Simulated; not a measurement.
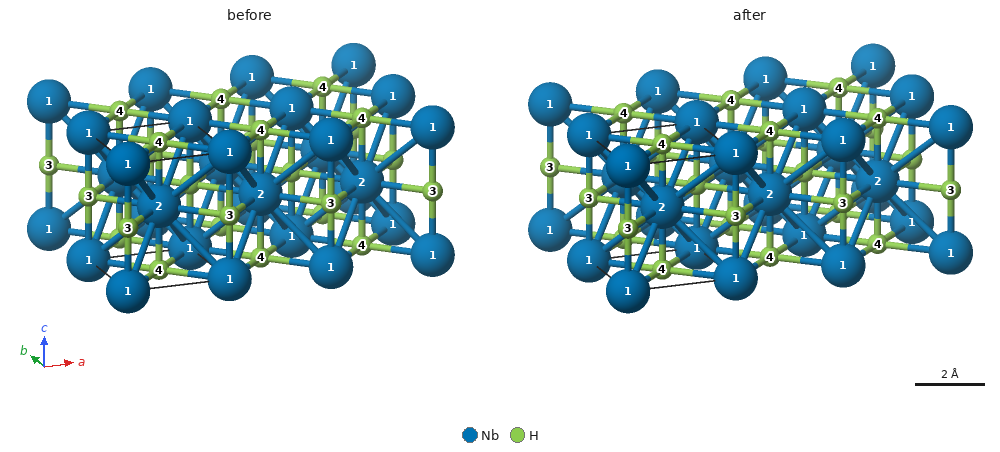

Left: a crystal of NbH (set up in I4/mmm). Right: the same structure after one change, at the same scale. Style: ball-and-stick. Shown: the cell of the calculation, repeated 3 × 2 × 1 with one cell outlined, from a free direction.

Computed with DFT PBEsol, scalar-relativistic, plane waves, PAW. Settings: plane-wave cutoff 420 eV; k-point mesh 14 × 14 × 12; occupations gaussian; smearing width 0.1 eV; no spin polarisation.

What distinguishes the right structure from the left one?

Uniaxial strain along a, +6.0 %, is applied. The b and c axes and the atoms are relaxed.

How do the computed properties respond?

Energy change: +23.0 meV per atom. The pressure goes from −0.1 to −4.5 GPa. The principal stresses (compression positive) are −13.5 GPa along a and none across it. It is metallic before and after. The drawn cell changes as follows: a 3.178 → 3.368 Å (+6.0 %), b 3.178 → 3.129 Å (−1.5 %), c 3.903 → 3.843 Å (−1.5 %); the volume changes by +2.8 %. No atom moves by more than 0.005 Å relative to the cell. Among the bonded contacts that change: H–Nb 2.247 → 2.299 Å, H–Nb 1.951 → 1.921 Å, Nb–Nb 2.976 → 2.996 Å. The space group (tolerance 0.01 Å) goes from I4/mmm (No. 139) to Immm (No. 71).

Wall-clock times with 4 atoms in the input, where recorded: PBEsol single point, 7.3 s; PBEsol cell relaxation, 53 s. They ran on one thread (processor not recorded). This isn't a like-for-like benchmark. The program was a development build.
